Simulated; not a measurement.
## In₁₂Ga₃ReN₁₆: geometry relaxation (part 3 of 3)

The same run, continued: In₁₂Ga₃ReN₁₆ (defect cell, 32 atoms in the cell); DFT PBE, scalar-relativistic, plane waves, PAW, spin-polarised; cutoff 420 eV, 3×3×1 k-mesh, Gaussian smearing of 0.05 eV, collinear spins. The structure derives from a Materials Project entry.

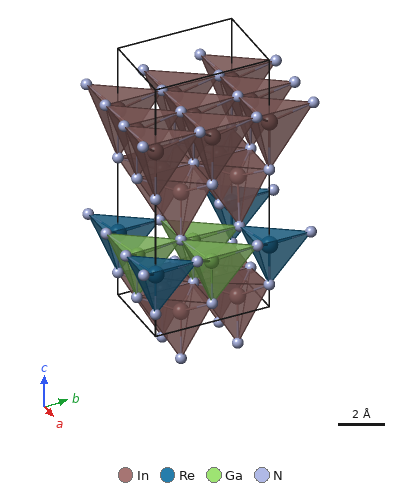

**Figure 1.** The geometry at step 3 of the log (polyhedral view of the cell of the calculation, seen slightly off an axis; polyhedra are completed across the faces of the cell).

### Output, continued
```
--- Relaxed structure (5 steps of the walk, 5 accepted, 0 SCFs on fresh bases) ---
  F+E_penalty+E_count = -95531.34311274 eV   max|allowed force component| = 3.688e-2 eV/Å
  atoms:
    - { symbol: In, position: [0.0001558702060287135, 0.0002976315472417332, 0.7492791752443694] }
    - { symbol: In, position: [-0.0006531795973506171, 0.49989845380500264, 0.7490049317996472] }
    - { symbol: In, position: [0.5005590302179541, 0.0011136291648015386, 0.7490041623625793] }
    - { symbol: In, position: [0.5005751106955293, 0.49988107598109804, 0.7489981435156652] }
    - { symbol: In, position: [0.16985369704531517, 0.3396739662454959, 0.006068210333710068] }
    - { symbol: In, position: [0.16984142440416053, 0.8306165820121529, 0.006077572799622929] }
    - { symbol: In, position: [0.6668359666606452, 0.33362928601338243, 0.005715138477392982] }
    - { symbol: In, position: [0.6607727704681331, 0.8305987407671008, 0.006065661275298582] }
    - { symbol: In, position: [0.16732701145519124, 0.3346066840728421, 0.49330664231330146] }
    - { symbol: In, position: [0.16731862143893195, 0.8331487013092737, 0.49329934520156854] }
    - { symbol: In, position: [0.6668400302625187, 0.33362290662110894, 0.4903769552507042] }
    - { symbol: In, position: [0.6658582875374243, 0.8331395830689781, 0.4933028841166558] }
    - { symbol: Re, position: [0.00016911411818261142, 0.0002935411257648502, 0.2498486743145936] }
    - { symbol: Ga, position: [-0.008430003754164722, 0.4959854410880588, 0.2463966238084835] }
    - { symbol: Ga, position: [0.504506022994009, 0.008912743606048776, 0.2463940906735491] }
    - { symbol: Ga, position: [0.5045084505226864, 0.4959898138042968, 0.2463917933175749] }
    - { symbol: N, position: [0.0001424444885950919, 0.00029762552829023473, 0.08224448683858201] }
    - { symbol: N, position: [-0.0006430492090929996, 0.49989335054143075, 0.07523180952482561] }
    - { symbol: N, position: [0.5005630042327321, 0.0011060283982916256, 0.07523317894448317] }
    - { symbol: N, position: [0.5005670702100122, 0.49988037675868946, 0.07522784807586004] }
    - { symbol: N, position: [0.0001599928178628953, 0.0002980530819076209, 0.5572557276976443] }
    - { symbol: N, position: [-0.00041254083232378225, 0.5000089366676297, 0.5568252462584639] }
    - { symbol: N, position: [0.500458789091253, 0.0008801679212844669, 0.5568239057194465] }
    - { symbol: N, position: [0.5004681119494128, 0.49999956352572733, 0.5568212954968593] }
    - { symbol: N, position: [0.15700457806640655, 0.31391352493809876, 0.29538625740311464] }
    - { symbol: N, position: [0.1569417657206469, 0.8435032984464041, 0.29538389391259756] }
    - { symbol: N, position: [0.6668491616083154, 0.333613448017419, 0.29699384458819994] }
    - { symbol: N, position: [0.686531099431095, 0.8434348513222745, 0.29538453024843203] }
    - { symbol: N, position: [0.166987832485331, 0.33394936060199937, 0.816451819149363] }
    - { symbol: N, position: [0.16697779631509307, 0.8334793987571133, 0.8164613447084128] }
    - { symbol: N, position: [0.6668319779385798, 0.3336266100140069, 0.8153483935128165] }
    - { symbol: N, position: [0.6665023200108864, 0.8334676332467837, 0.8164501390161822] }
--- Löwdin populations: 32 sites ---
  site symbol       q [e]    m [muB]
     0     In     12.1374    -0.0002
     1     In     12.1311     0.0018
     2     In     12.1311     0.0018
     3     In     12.1311     0.0018
     4     In     12.1334     0.0225
     5     In     12.1334     0.0224
     6     In     12.1261     0.0130
     7     In     12.1334     0.0225
     8     In     12.1541     0.0133
     9     In     12.1541     0.0134
    10     In     12.1164    -0.0019
    11     In     12.1541     0.0133
    12     Re     13.7436     1.0786
    13     Ga     12.3847     0.0434
    14     Ga     12.3847     0.0434
    15     Ga     12.3845     0.0434
    16      N      5.7304     0.0515
    17      N      5.8204     0.0197
    18      N      5.8204     0.0197
    19      N      5.8205     0.0197
    20      N      5.8593    -0.0043
    21      N      5.8497     0.0033
    22      N      5.8497     0.0032
    23      N      5.8497     0.0032
    24      N      5.6869     0.0223
    25      N      5.6868     0.0223
    26      N      5.7322     0.0138
    27      N      5.6869     0.0223
    28      N      5.8496     0.0054
    29      N      5.8496     0.0054
    30      N      5.8517    -0.0018
    31      N      5.8496     0.0054
  spilling = 0.002323 (of n_electrons = 290.000000)
settings of this run that can trade accuracy for cost: output.eigenvalues: false. Do not mix this run's numbers with those of runs without the same settings; the input reference describes each key
```

### Trajectory as extended XYZ (Å, eV, eV/Å), 5 frames, from step=1 to step=5
```
32
Lattice="6.9858 0.0000 0.0000 -3.4929 6.0498 0.0000 0.0000 0.0000 11.3549" Properties=species:S:1:pos:R:3:forces:R:3 step=1 energy=-95530.67450
In    0.0000    0.0000    8.5111   -0.0042  -0.0012  -0.0026
In   -1.7464    3.0249    8.5111   -0.0544  -0.0293   0.0374
In    3.4929    0.0000    8.5111    0.0001   0.0642   0.0269
In    1.7464    3.0249    8.5111    0.0575  -0.0302   0.0111
In    0.0000    2.0166    0.0958    0.0099   0.9136  -0.6375
In   -1.7464    5.0415    0.0958    0.8601  -0.4964  -0.7160
In    3.4929    2.0166    0.0958   -0.0073  -0.0048  -0.2400
In    1.7464    5.0415    0.0958   -0.6843  -0.4067  -0.6280
In    0.0000    2.0166    5.5698    0.0186   0.1289   0.6213
In   -1.7464    5.0415    5.5698    0.1227  -0.0453   0.6125
In    3.4929    2.0166    5.5698   -0.0143  -0.0038   0.0232
In    1.7464    5.0415    5.5698   -0.1290  -0.0709   0.7649
Re    0.0000   -0.0222    2.7945   -0.0044   0.2800   0.1543
Ga   -1.7464    3.0249    2.8017   -0.3166  -0.2496  -0.0311
Ga    3.4929    0.0000    2.8017    0.0289   0.6116  -0.0976
Ga    1.7464    3.0249    2.8017    0.3948  -0.2205  -0.0532
N     0.0155    0.0039    0.7884   -0.2515  -0.0509   2.2006
N    -1.7464    3.0249    0.8484    0.0633   0.0303   0.2106
N     3.4929    0.0000    0.8484    0.0434  -0.0714   0.1871
N     1.7464    3.0249    0.8484   -0.0420   0.0753   0.2053
N     0.0000    0.0000    6.3371    0.0039  -0.0062  -0.2823
N    -1.7464    3.0249    6.3371    0.0318   0.0489  -0.2228
N     3.4929    0.0000    6.3371   -0.0164  -0.0470  -0.1880
N     1.7464    3.0249    6.3371   -0.0229   0.0288  -0.1750
N     0.0246    2.0263    3.3917   -0.2102  -1.2740  -0.9081
N    -1.7582    5.0966    3.3692   -1.1203   0.2518  -0.6933
N     3.4929    2.0166    3.3657    0.0273   0.0910  -0.0360
N     1.7221    5.0521    3.4020    1.2149   0.4755  -1.0224
N     0.0000    2.0166    9.2691   -0.0063   0.0021   0.2313
N    -1.7464    5.0415    9.2691   -0.0035  -0.0006   0.2496
N     3.4929    2.0166    9.2691    0.0064  -0.0005   0.1512
N     1.7464    5.0415    9.2691    0.0040   0.0074   0.2461
32
Lattice="6.9858 0.0000 0.0000 -3.4929 6.0498 0.0000 0.0000 0.0000 11.3549" Properties=species:S:1:pos:R:3:forces:R:3 step=2 energy=-95531.19503
In   -0.0004    0.0033    8.4922   -0.0078   0.0111   0.0718
In   -1.7507    3.0256    8.5073   -0.0106  -0.0239   0.0366
In    3.4923    0.0080    8.5106    0.0086   0.0234   0.0343
In    1.7517    3.0246    8.5072    0.0098  -0.0141   0.0360
In    0.0019    2.0478    0.0748    0.0035   0.1128  -0.1483
In   -1.7198    5.0279    0.0743    0.1283  -0.0704  -0.1234
In    3.4924    2.0155    0.0876   -0.0027  -0.0001  -0.0540
In    1.7189    5.0255    0.0708   -0.0499  -0.0299  -0.0848
In    0.0017    2.0280    5.5751   -0.0093   0.0530   0.2669
In   -1.7365    5.0410    5.5894    0.0228  -0.0253   0.1686
In    3.4918    2.0191    5.5775    0.0127   0.0111  -0.0250
In    1.7365    5.0387    5.5777   -0.0355  -0.0186   0.2571
Re    0.0071   -0.0124    2.8587   -0.0810   0.1548  -0.6393
Ga   -1.7646    3.0024    2.8039   -0.2474  -0.0808  -0.1429
Ga    3.4948    0.0207    2.8109    0.0159   0.3768  -0.2186
Ga    1.7546    3.0067    2.8063    0.3349  -0.0715  -0.1862
N     0.0055    0.0032    0.9010   -0.0839  -0.0297   1.2077
N    -1.7476    3.0233    0.8556    0.0091   0.0181   0.0626
N     3.4958    0.0013    0.8608   -0.0215  -0.0123   0.0244
N     1.7492    3.0262    0.8578   -0.0182  -0.0050   0.0445
N    -0.0022    0.0029    6.3077    0.0044   0.0009  -0.0857
N    -1.7455    3.0271    6.3268    0.0117   0.0022  -0.0800
N     3.4943    0.0040    6.3326   -0.0001  -0.0112  -0.0868
N     1.7466    3.0279    6.3294   -0.0149   0.0012  -0.0874
N     0.0129    1.9751    3.3472   -0.0976  -0.8199  -0.1382
N    -1.7878    5.0927    3.3435   -0.6505   0.1567  -0.0295
N     3.4889    2.0199    3.3831    0.0209  -0.0079  -0.1080
N     1.7723    5.0678    3.3490    0.7506   0.2993  -0.1236
N    -0.0001    2.0193    9.2663    0.0014  -0.0032   0.0671
N    -1.7481    5.0445    9.2676   -0.0012   0.0028   0.0618
N     3.4938    2.0197    9.2756   -0.0026  -0.0002  -0.0436
N     1.7473    5.0443    9.2651    0.0002  -0.0001   0.0666
32
Lattice="6.9858 0.0000 0.0000 -3.4929 6.0498 0.0000 0.0000 0.0000 11.3549" Properties=species:S:1:pos:R:3:forces:R:3 step=3 energy=-95531.26679
In   -0.0032    0.0043    8.5120    0.0132  -0.0178  -0.0949
In   -1.7485    3.0264    8.5089   -0.0481  -0.0041  -0.0004
In    3.4926    0.0052    8.5094   -0.0103   0.0355   0.0024
In    1.7472    3.0268    8.5068    0.0471  -0.0155   0.0098
In   -0.0001    2.0401    0.0747   -0.0007   0.1416  -0.0106
In   -1.7315    5.0338    0.0776    0.1275  -0.0700   0.0019
In    3.4918    2.0167    0.0576    0.0060  -0.0001  -0.0007
In    1.7254    5.0304    0.0773   -0.1092  -0.0574  -0.0019
In    0.0005    2.0300    5.6013    0.0044  -0.0025  -0.1043
In   -1.7377    5.0401    5.6105   -0.0044   0.0170  -0.1794
In    3.4940    2.0209    5.5553   -0.0051  -0.0123  -0.0139
In    1.7381    5.0398    5.6014   -0.0030   0.0075  -0.1289
Re    0.0056    0.0021    2.8564    0.0120  -0.0912   1.1328
Ga   -1.7813    2.9888    2.7824   -0.1067   0.0593   0.0584
Ga    3.4995    0.0404    2.7870   -0.0344   0.1277   0.0198
Ga    1.7784    2.9962    2.7842    0.1625   0.0027   0.0256
N    -0.0054    0.0048    1.0231    0.0149  -0.0138  -1.6474
N    -1.7524    3.0231    0.8418    0.0236   0.0067   0.0068
N     3.4921    0.0066    0.8432   -0.0112  -0.0288   0.0277
N     1.7519    3.0227    0.8424   -0.0362  -0.0030   0.0177
N    -0.0011    0.0042    6.3182   -0.0068   0.0052   0.0889
N    -1.7514    3.0252    6.3221    0.0159  -0.0129   0.0366
N     3.4935    0.0110    6.3235    0.0144  -0.0113   0.0286
N     1.7531    3.0251    6.3219   -0.0180   0.0041   0.0163
N     0.0089    1.9044    3.3315   -0.0403   0.2343   0.3051
N    -1.8411    5.1067    3.3375    0.1707  -0.1475   0.2670
N     3.4933    2.0172    3.3607    0.0014  -0.0361   0.0167
N     1.8469    5.0994    3.3313   -0.1820  -0.1137   0.3036
N    -0.0007    2.0212    9.2787    0.0020  -0.0307  -0.0446
N    -1.7478    5.0448    9.2804   -0.0259   0.0128  -0.0554
N     3.4920    2.0198    9.2532   -0.0008   0.0022  -0.0266
N     1.7443    5.0434    9.2813    0.0276   0.0121  -0.0567
32
Lattice="6.9858 0.0000 0.0000 -3.4929 6.0498 0.0000 0.0000 0.0000 11.3549" Properties=species:S:1:pos:R:3:forces:R:3 step=4 energy=-95531.33658
In   -0.0004    0.0015    8.4922    0.0026   0.0037   0.0176
In   -1.7531    3.0235    8.5062    0.0192   0.0069  -0.0174
In    3.4929    0.0088    8.5060    0.0000  -0.0182  -0.0145
In    1.7534    3.0233    8.5047   -0.0201   0.0077  -0.0143
In    0.0001    2.0564    0.0595   -0.0125  -0.0302   0.0593
In   -1.7157    5.0257    0.0617   -0.0282   0.0072   0.0470
In    3.4922    2.0176    0.0692    0.0095   0.0043   0.0185
In    1.7125    5.0236    0.0616    0.0234   0.0186   0.0507
In    0.0002    2.0280    5.6012   -0.0014   0.0008   0.0135
In   -1.7387    5.0401    5.6001    0.0025  -0.0090   0.0427
In    3.4935    2.0186    5.5673    0.0007   0.0024   0.0724
In    1.7385    5.0397    5.5988    0.0021  -0.0053   0.0319
Re    0.0033    0.0001    2.8432   -0.0594   0.0523  -0.1065
Ga   -1.7965    2.9987    2.8044    0.1030   0.0249  -0.0751
Ga    3.4936    0.0587    2.8044    0.0153  -0.0974  -0.0562
Ga    1.7999    2.9969    2.8030   -0.1019   0.0442  -0.0412
N    -0.0039    0.0036    0.9374    0.0210  -0.0135   0.0786
N    -1.7480    3.0258    0.8590   -0.0348  -0.0079  -0.0240
N     3.4916    0.0032    0.8612    0.0007   0.0279  -0.0497
N     1.7471    3.0247    0.8600    0.0403  -0.0099  -0.0404
N    -0.0005    0.0024    6.3147    0.0028  -0.0048   0.0495
N    -1.7494    3.0255    6.3256   -0.0188  -0.0009  -0.0223
N     3.4933    0.0059    6.3256   -0.0053   0.0170  -0.0219
N     1.7502    3.0255    6.3242    0.0185  -0.0064  -0.0175
N     0.0010    1.9032    3.3620    0.0123  -0.0626  -0.0697
N    -1.8459    5.1011    3.3612   -0.0207   0.0097  -0.0586
N     3.4960    2.0159    3.3784   -0.0212   0.0216  -0.0351
N     1.8470    5.1004    3.3609    0.0543   0.0155  -0.0690
N     0.0003    2.0156    9.2586    0.0010   0.0515   0.0719
N    -1.7494    5.0449    9.2598    0.0455  -0.0208   0.0791
N     3.4929    2.0184    9.2615   -0.0006  -0.0042   0.0249
N     1.7492    5.0445    9.2600   -0.0499  -0.0247   0.0765
32
Lattice="6.9858 0.0000 0.0000 -3.4929 6.0498 0.0000 0.0000 0.0000 11.3549" Properties=species:S:1:pos:R:3:forces:R:3 step=5 energy=-95531.34311
In    0.0000    0.0018    8.5080   -0.0003   0.0002   0.0062
In   -1.7506    3.0243    8.5048    0.0021   0.0008   0.0079
In    3.4929    0.0067    8.5048    0.0003  -0.0023   0.0078
In    1.7509    3.0242    8.5048   -0.0022   0.0012   0.0083
In    0.0001    2.0550    0.0689   -0.0001   0.0038  -0.0064
In   -1.7148    5.0251    0.0690    0.0037  -0.0021  -0.0065
In    3.4930    2.0184    0.0649    0.0001  -0.0002  -0.0038
In    1.7148    5.0250    0.0689   -0.0035  -0.0019  -0.0062
In    0.0002    2.0243    5.6014   -0.0002   0.0084  -0.0081
In   -1.7412    5.0404    5.6013    0.0073  -0.0044  -0.0073
In    3.4931    2.0184    5.5682    0.0001   0.0003  -0.0279
In    1.7415    5.0404    5.6014   -0.0074  -0.0043  -0.0079
Re    0.0002    0.0018    2.8370   -0.0014   0.0005  -0.0369
Ga   -1.7913    3.0006    2.7978   -0.0078  -0.0047  -0.0073
Ga    3.4932    0.0539    2.7978   -0.0008   0.0082  -0.0071
Ga    1.7919    3.0007    2.7977    0.0070  -0.0051  -0.0075
N     0.0000    0.0018    0.9339    0.0001   0.0001   0.0279
N    -1.7506    3.0243    0.8542   -0.0025  -0.0014   0.0120
N     3.4929    0.0067    0.8543    0.0003   0.0029   0.0116
N     1.7508    3.0242    0.8542    0.0028  -0.0011   0.0124
N     0.0001    0.0018    6.3276    0.0004   0.0000   0.0225
N    -1.7494    3.0250    6.3227   -0.0009  -0.0003   0.0023
N     3.4930    0.0053    6.3227   -0.0003   0.0007   0.0024
N     1.7497    3.0249    6.3226    0.0008  -0.0005   0.0024
N     0.0003    1.8991    3.3541   -0.0002   0.0160  -0.0029
N    -1.8499    5.1031    3.3540    0.0161  -0.0087  -0.0030
N     3.4932    2.0183    3.3723   -0.0003   0.0007   0.0126
N     1.8499    5.1027    3.3540   -0.0137  -0.0069  -0.0030
N     0.0001    2.0203    9.2707    0.0000   0.0042   0.0004
N    -1.7448    5.0424    9.2708    0.0038  -0.0022   0.0004
N     3.4930    2.0184    9.2582   -0.0001   0.0001   0.0042
N     1.7448    5.0424    9.2707   -0.0035  -0.0021   0.0004
```

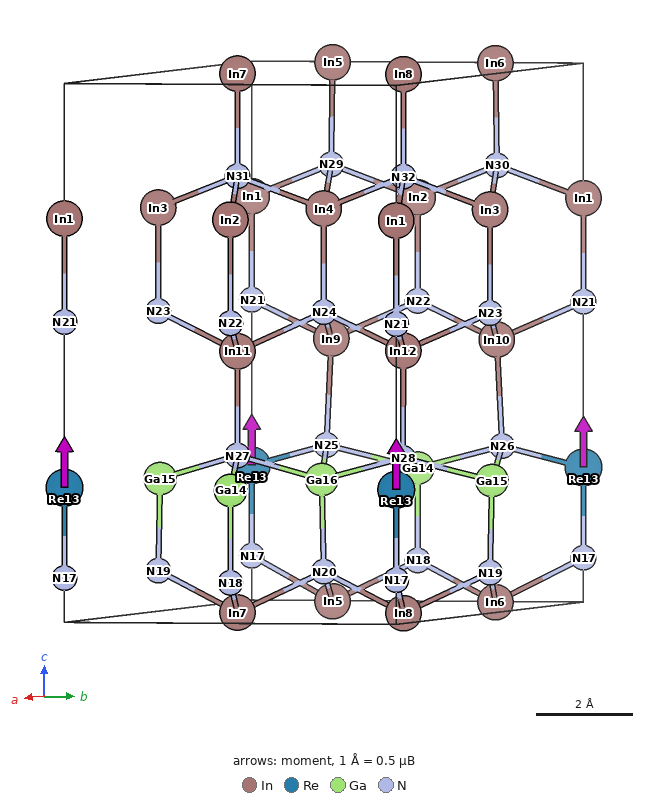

**Figure 2.** Magnetic moments of the sites as pink arrows (ball-and-stick view of the cell of the calculation, seen at an oblique angle; atoms are numbered from 1 in the order of the input); small moments hardly show. The run is collinear, so the axis drawn is arbitrary. Site moments: Re13 (0.55 μB). They are counted near the atoms and needn't add up to the moment of the cell.

This output came from the following input.

### Input file
```yaml
crystal:
  lattice:
    - [6.98576, 0.0, 0.0]
    - [-3.49288, 6.049846, 0.0]
    - [0.0, 0.0, 11.354861]
  atoms:
    - { symbol: In, position: [0.0, 0.0, 0.749555] }
    - { symbol: In, position: [0.0, 0.5, 0.749555] }
    - { symbol: In, position: [0.5, 0.0, 0.749555] }
    - { symbol: In, position: [0.5, 0.5, 0.749555] }
    - { symbol: In, position: [0.166667, 0.333333, 0.00844] }
    - { symbol: In, position: [0.166667, 0.833333, 0.00844] }
    - { symbol: In, position: [0.666667, 0.333333, 0.00844] }
    - { symbol: In, position: [0.666667, 0.833333, 0.00844] }
    - { symbol: In, position: [0.166667, 0.333333, 0.490524] }
    - { symbol: In, position: [0.166667, 0.833333, 0.490524] }
    - { symbol: In, position: [0.666667, 0.333333, 0.490524] }
    - { symbol: In, position: [0.666667, 0.833333, 0.490524] }
    - { symbol: Re, position: [-0.0018248321, -0.0036633979, 0.2461023578], spin: 0.5 }
    - { symbol: Ga, position: [0.0, 0.5, 0.246741] }
    - { symbol: Ga, position: [0.5, 0.0, 0.246741] }
    - { symbol: Ga, position: [0.5, 0.5, 0.246741] }
    - { symbol: "N", position: [0.0025426415, 0.0006459326, 0.0694303651], spin: 0.5 }
    - { symbol: "N", position: [0.0, 0.5, 0.074718] }
    - { symbol: "N", position: [0.5, 0.0, 0.074718] }
    - { symbol: "N", position: [0.5, 0.5, 0.074718] }
    - { symbol: "N", position: [0.0, 0.0, 0.5581] }
    - { symbol: "N", position: [0.0, 0.5, 0.5581] }
    - { symbol: "N", position: [0.5, 0.0, 0.5581] }
    - { symbol: "N", position: [0.5, 0.5, 0.5581] }
    - { symbol: "N", position: [0.1709873795, 0.3349317732, 0.2986999371], spin: 0.5 }
    - { symbol: "N", position: [0.1695314467, 0.8424338663, 0.2967193593], spin: 0.5 }
    - { symbol: "N", position: [0.666667, 0.333333, 0.296412] }
    - { symbol: "N", position: [0.6640609434, 0.8350838338, 0.2996047066], spin: 0.5 }
    - { symbol: "N", position: [0.166667, 0.333333, 0.816308] }
    - { symbol: "N", position: [0.166667, 0.833333, 0.816308] }
    - { symbol: "N", position: [0.666667, 0.333333, 0.816308] }
    - { symbol: "N", position: [0.666667, 0.833333, 0.816308] }
magnetization:
  spin_polarized: true
basis:
  ecutwfc: 420
  fft_grid_basis: typed
kpoints:
  mp_grid: { grid: [3, 3, 1] }
hamiltonian:
  xc: pbe
  pseudopotentials: { kind: paw }
scf:
  occupations: { method: gaussian, width: 0.05 }
output:
  forces: true
  stress: false
  eigenvalues: false
  bader: false
  write_density: false
  volumetric_format: npy
  populations: true
relax:
  adjacent_minimum: "off"
  max_steps: 30
  f_tol: 0.05
```

Launched with:
```bash
dft run input.yaml --threads 4 --pin off --max-ram 10240MiB --backend cpu --events-out ev --progress --plain --runs-dir out
```

### Key numbers

- outcome: converged
- electrons treated: 290
- free energy: −95531.3431 eV
- Fermi energy: 11.134 eV
- net moment of the cell: 1.56 μB
- integrated absolute moment: 1.69 μB
- final volume: 479.89 Å³
- largest force (length of the vector) at the end: 0.037 eV/Å
- hardware: 4 threads of Intel Xeon (Granite Rapids), 32 GiB of memory available, shared host
- wall time: 1.7 min (CPU time 6.6 min)
- peak memory: 2.2 GiB

### Notes

Spin–orbit coupling is left out, which matters for Re. The k-point mesh is coarse for a cell of this size, so the results may not be converged.
